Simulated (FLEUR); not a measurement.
## TiRh: 7 runs along one coordinate

System: TiRh (Pm-3m, 2 atoms in the cell).
Method: Kohn-Sham DFT of a periodic cell, PBE, all-electron, no spin polarisation (FLEUR MaX-R8.1 (later development tree)).

The 7 runs differ only in the geometry, by an even scaling of the cell at fixed fractional positions. The structure derives from a Materials Project entry.

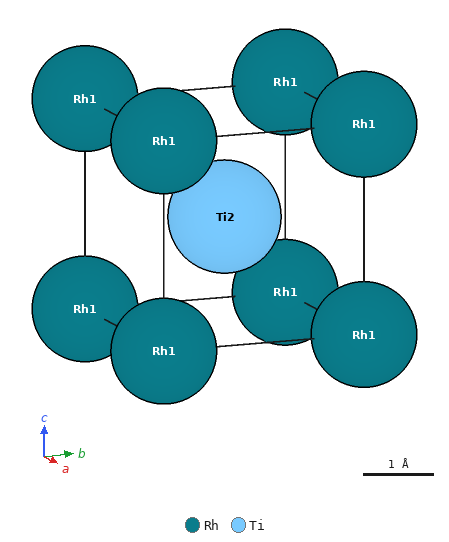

Figure 1. The structure of run 4 (spheres-only view of the cell of the calculation, seen slightly off an axis; atoms are numbered from 1 in the order of the input).

### Input of run 4
```
<?xml version="1.0" encoding="UTF-8" standalone="no"?>
<fleurInput fleurInputVersion="0.39">
   <comment>
      TiRh                                                                                                
   </comment>
   <calculationSetup>
      <cutoffs Kmax="4.67" Gmax="14.5" GmaxXC="14.5" numbands="0"/>
      <scfLoop itmax="60" minDistance="0.00001" maxIterBroyd="15" imix="Anderson" alpha="0.05" precondParam="0.0" spinf="2.0" sdNocoIR="T"/>
      <coreElectrons ctail="T" frcor="F" kcrel="0" coretail_lmax="0"/>
      <xcFunctional name="pbe" relativisticCorrections="F"/>
      <magnetism jspins="1"/>
      <soc l_soc="F" theta="0.0" phi="0.0" spav="F"/>
      <expertModes spex="0" secvar="F"/>
      <geometryOptimization l_f="T" forcealpha="1.0" forcemix="BFGS" epsdisp="0.0005" epsforce="0.0002"/>
      <ldaU l_linMix="F" mixParam="0.05" spinf="1.0"/>
   </calculationSetup>
   <cell>
      <bzIntegration valenceElectrons="29.0" mode="hist" fermiSmearingEnergy="0.00183747">
         <kPointListSelection listName="default-1"/>
         <!-- k-points included here -->
         <xi:include xmlns:xi="http://www.w3.org/2001/XInclude" href="kpts.xml"> </xi:include>
      </bzIntegration>
      <!-- symmetry operations included here -->
      <xi:include xmlns:xi="http://www.w3.org/2001/XInclude" href="sym.xml"> </xi:include>
      <bulkLattice scale="1.0">
         <bravaisMatrix>
            <row-1>    5.8868786028061688     0.0000000000000000     0.0000000000000000</row-1>
            <row-2>    0.0000000000000000     5.8868786028061688     0.0000000000000000</row-2>
            <row-3>    0.0000000000000000     0.0000000000000000     5.8868786028061688</row-3>
         </bravaisMatrix>
      </bulkLattice>
   </cell>
   <atomSpecies>
      <species name="Rhodium (Rh)" element="Rh" atomicNumber="45">
         <mtSphere radius="2.48" gridPoints="843" logIncrement="0.015"/>
         <atomicCutoffs lmax="10" lnonsphr="8"/>
         <electronConfig flipSpins="F">
            <coreConfig>(1s1/2) (2s1/2) (2p1/2) (2p3/2) (3s1/2) (3p1/2) (3p3/2) (3d3/2) (3d5/2)</coreConfig>
            <valenceConfig>(4s1/2) (4p1/2) (4p3/2) (5s1/2) (4d3/2) (4d5/2)</valenceConfig>
            <stateOccupation state="(5s1/2)" spinUp="0.500000" spinDown="0.500000"/>
            <stateOccupation state="(4d3/2)" spinUp="1.600000" spinDown="1.600000"/>
            <stateOccupation state="(4d5/2)" spinUp="2.400000" spinDown="2.400000"/>
         </electronConfig>
         <energyParameters s="5" p="5" d="4" f="4"/>
         <lo type="SCLO" l="0" n="4" eDeriv="0"/>
         <lo type="SCLO" l="1" n="4" eDeriv="0"/>
         <lo type="SCLO" l="1" n="4" eDeriv="1"/>
         <lo type="SCLO" l="2" n="4" eDeriv="2"/>
         <lo type="SCLO" l="3" n="4" eDeriv="2"/>
      </species>
      <species name="Titanium (Ti)" element="Ti" atomicNumber="22">
         <mtSphere radius="2.1" gridPoints="717" logIncrement="0.017"/>
         <atomicCutoffs lmax="9" lnonsphr="7"/>
         <electronConfig flipSpins="F">
            <coreConfig>(1s1/2) (2s1/2) (2p1/2) (2p3/2)</coreConfig>
            <valenceConfig>(3s1/2) (3p1/2) (3p3/2) (4s1/2) (3d3/2) (3d5/2)</valenceConfig>
            <stateOccupation state="(3d3/2)" spinUp="0.400000" spinDown="0.400000"/>
            <stateOccupation state="(3d5/2)" spinUp="0.600000" spinDown="0.600000"/>
         </electronConfig>
         <energyParameters s="4" p="4" d="3" f="4"/>
         <lo type="SCLO" l="0" n="3" eDeriv="0"/>
         <lo type="SCLO" l="1" n="3" eDeriv="0"/>
         <lo type="SCLO" l="1" n="3" eDeriv="1"/>
         <lo type="SCLO" l="2" n="3" eDeriv="2"/>
         <lo type="SCLO" l="3" n="4" eDeriv="2"/>
      </species>
   </atomSpecies>
   <atomGroups>
      <atomGroup species="Rhodium (Rh)">
         <relPos label="                   1">.0000000000 .0000000000 .0000000000</relPos>
         <force calculate="T" relaxXYZ="TTT"/>
      </atomGroup>
      <atomGroup species="Titanium (Ti)">
         <relPos label="                   2">1.000/2.000 1.000/2.000 1.000/2.000</relPos>
         <force calculate="T" relaxXYZ="TTT"/>
      </atomGroup>
   </atomGroups>
   <output dos="F" band="F" slice="F">
      <checks vchk="F" cdinf="F"/>
      <bandDOS minEnergy="-.5*Htr" maxEnergy="0.5*Htr" sigma="0.015" storeEVData="T"/>
      <vacuumDOS vacdos="F" integ="F" star="F" nstars="0" locx1="0.0" locy1="0.0" locx2="0.0" locy2="0.0" nstm="0" tworkf="0.0"/>
      <unfoldingBand unfoldBand="F" supercellX="1" supercellY="1" supercellZ="1"/>
      <plotting iplot="0" polar="F">
         <plot TwoD="T" vec1="  1.0  0.0  0.0" vec2="  0.0  1.0  0.0" vec3="  0.0  0.0  1.0" zero="  0.0  0.0  0.0" file="plot"/>
      </plotting>
      <chargeDensitySlicing numkpt="0" minEigenval="0.0" maxEigenval="0.0" nnne="0" pallst="F"/>
      <specialOutput eonly="F"/>
      <moessbauerParams electricFieldGradient="T" isomerShift="T" coreHyperfine="T" valenceHyperfine="T"/>
      <magneticCircularDichroism mcd="F" energyLo="-10.0" energyUp="0.0"/>
   </output>
  <!-- We include the file relax.xml here to enable relaxations (see documentation) -->
  <xi:include xmlns:xi="http://www.w3.org/2001/XInclude" href="relax.xml"> <xi:fallback/> </xi:include>
</fleurInput>
```

Command:
```bash
inpgen -f crystal.txt -profile fastHighL; fleur_MPI
```

Lattice vectors (Å) and fractional positions of run 4:
```
   3.115202    0.000000    0.000000
   0.000000    3.115202    0.000000
   0.000000    0.000000    3.115202
Rh  0.000000  0.000000  0.000000
Ti  0.500000  0.500000  0.500000
```

Run 2 has the same physical settings and fractional positions; its lattice vectors (Å) are:
```
   3.073100    0.000000    0.000000
   0.000000    3.073100    0.000000
   0.000000    0.000000    3.073100
```

### Results, with one run withheld

```csv
run,volume per atom (Å³),"free energy per atom, from the lowest run given (meV)"
1,14.209,30.02
2,14.511,?
3,14.813,1.97
4,15.116,0.00
5,15.418,4.99
6,15.720,16.21
7,16.023,33.00
```

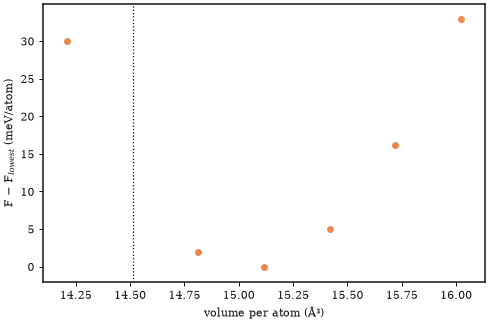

Figure 2. Free energy per atom of the runs given; the dotted line marks run 2.

What should run 2 give?

A cubic polynomial in V^(−2/3) (the Birch–Murnaghan form), fitted to the 6 runs given, misses them by at most 0.02 meV per atom. With x = V^(−2/3) − 0.16299 Å⁻², it reads F = 0.69858 − 1614.2 x + 7.3275e+05 x² + 1.1656e+06 x³ (meV per atom). At run 2 it gives 11.66 meV per atom, and the run itself gives 11.67. The fit has its minimum at 15.045 Å³ per atom, where V d²F/dV² gives 188 GPa: the bulk modulus at this level, since symmetry fixes the shape and the positions.

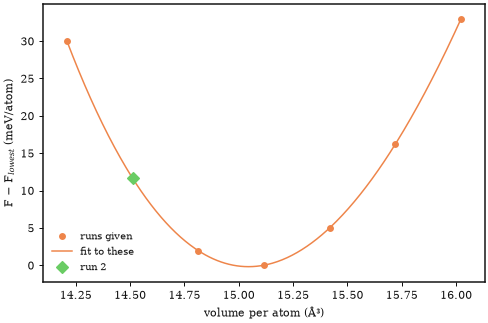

Figure 3. The fit and the withheld run.

### Output (run 2)
```
Welcome to FLEUR        (www.flapw.de)
      MaX-Release 8.1          (www.max-centre.eu)

 ========== k-point set info ==========
 Selected k-point list: default-1
 k-point list type: mesh
 9 x 9 x 9
 Number of k points: 35

 ------------Calculation Setup---------------------------
 Number of MPI-tasks      :            1
 Number of PE/node        :            1
 Number of OMP-threads    :            1
 Most efficient MPI parallelization for:
           1           5           7          35
 Additional eigenvalue parallelization possible
 Number of basis functions:          415
 Approximate size of matrices (H+S) per k-point:         0.003 GB
 --------------------------------------------------------

 Iteration:     1   Distance:      20.28242732 me/bohr^3

 Iteration:     2   Distance:      13.66894711 me/bohr^3

 Iteration:     3   Distance:       8.32805495 me/bohr^3

 Iteration:     4   Distance:       5.03115330 me/bohr^3

 Iteration:     5   Distance:       6.71084770 me/bohr^3

 Iteration:     6   Distance:       2.48091256 me/bohr^3

 Iteration:     7   Distance:       0.60254064 me/bohr^3

 Iteration:     8   Distance:       0.26404223 me/bohr^3

 Iteration:     9   Distance:       0.08680228 me/bohr^3

 Iteration:    10   Distance:       0.05267122 me/bohr^3

 Iteration:    11   Distance:       0.03749223 me/bohr^3

 Iteration:    12   Distance:       0.00484809 me/bohr^3

 Iteration:    13   Distance:       0.00181090 me/bohr^3

 Iteration:    14   Distance:       0.00040361 me/bohr^3

 Iteration:    15   Distance:       0.00039076 me/bohr^3

 Iteration:    16   Distance:       0.00022244 me/bohr^3

 Iteration:    17   Distance:       0.00011465 me/bohr^3

 Iteration:    18   Distance:       0.00003540 me/bohr^3

 Iteration:    19   Distance:       0.00000608 me/bohr^3

 ********************************************************************
 Run finished successfully
 Stop message:
   all done
 ********************************************************************
```

Wall time of the runs with 2 atoms in the input: PBE equation of state (6 runs), 42 to 51 s each; PBE single point, 70 s. They ran on one thread of Arm Neoverse V1. Each time covers all that its run computed. The hosts were shared, so the times are rough.
